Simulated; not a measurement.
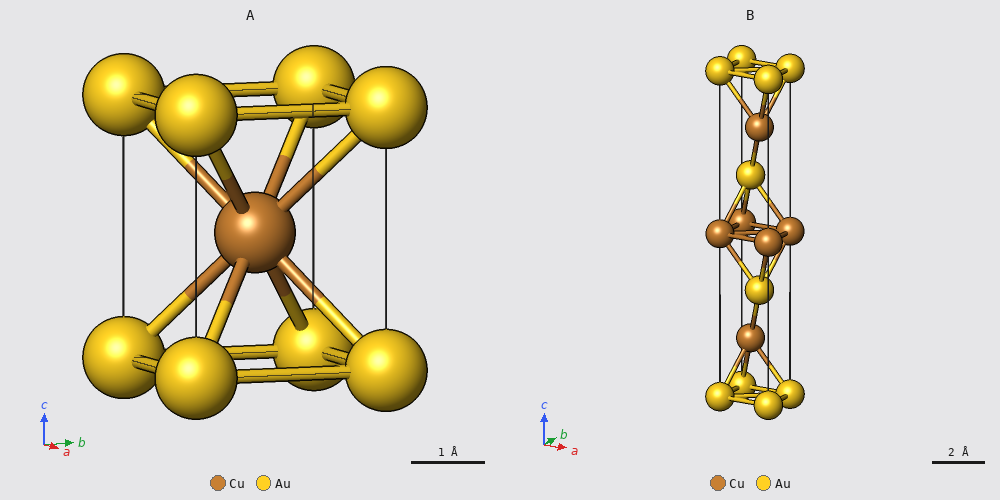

Two structures of CuAu, each relaxed (cell and atoms) at zero pressure; conventional cells in solid outline, small ones repeated, each panel with its own scale. Alike in all runs: unnamed code; functional PBEsol; potentials all-electron LAPW, scalar-relativistic; basis error allowed 0.001 eV/atom; occupations fermi-dirac, width 0.05 eV; no spin polarisation; no spin-orbit coupling.

Question: Give the type and space group of each panel.

Answer: A: CuAu (L1₀) type, P4/mmm; B: 6 atoms a cell on a rhombohedral (trigonal R) lattice, R-3m.

Question: Which of these is lowest in energy, and how far above it do the others lie?

Answer: A, then B (+85 meV/atom), static energies at zero smearing.

Question: Collect the results in a table.

Answer:
| panel | space group | E − E(lowest) (meV/atom) | volume (Å³/atom) |
| --- | --- | --- | --- |
| A | P4/mmm | 0 | 14.2 |
| B | R-3m | 85 | 14.5 |

The starts are database entries or structure types tried for this composition, and the most stable form need not be among them.

Caveat: spin-orbit coupling is left out, which matters for Au, if less for volumes and forces than for levels.

Cost: of two timed runs behind this (PBEsol cell relaxation; inputs of 2 atoms), the shorter needed 2.5 min of wall time and the longer 12 min, on one thread of Intel Xeon at 2.5 GHz (Skylake/Cascade Lake). The hosts were shared, so the times are rough. The program was a development build.
